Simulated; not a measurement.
**Run report: ReSi₁₅O₃₂ (charge +1), single-point calculation (part 3 of 3)**

Continued. System: ReSi₁₅O₃₂ (defect cell, 48 atoms in the cell, total charge +1). Method: DFT PBE, scalar-relativistic, plane waves, PAW, spin-polarised; cutoff 420 eV, 2×2×2 k-mesh, Gaussian smearing of 0.05 eV, collinear spins. The structure derives from an entry of the Crystallography Open Database.

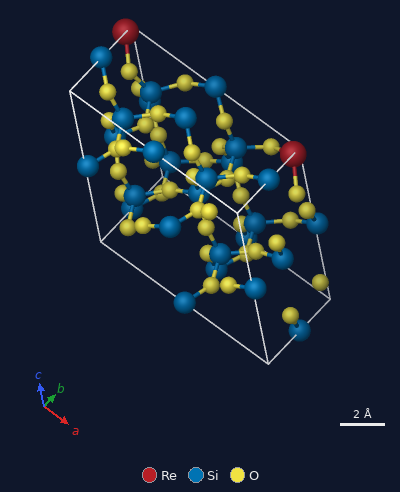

Figure 1. The structure (ball-and-stick view of the cell of the calculation, seen slightly off an axis). An atom can appear more than once, as a periodic image.

Key numbers

| quantity | value |
| --- | --- |
| outcome | converged |
| electrons treated | 266 |
| free energy | −38613.7980 eV |
| Fermi energy | 3.460 eV |
| gap on the k-point mesh | 0.56 eV |
| net moment of the cell | 2.00 μB |
| integrated absolute moment | 2.09 μB |
| largest force (length of the vector) | 2.777 eV/Å |
| hardware | 4 threads of Arm Neoverse V1, 24 GiB of memory available, shared host |
| wall time | 4.7 min (CPU time 19 min) |
| peak memory | 4 GiB |

Remarks

The program warns: no lower state was ruled out. The cell is charged and computed with a neutralising background, so its energy and pressure depend on the cell and aren't those of a real crystal. Spin–orbit coupling is left out, which matters for Re.
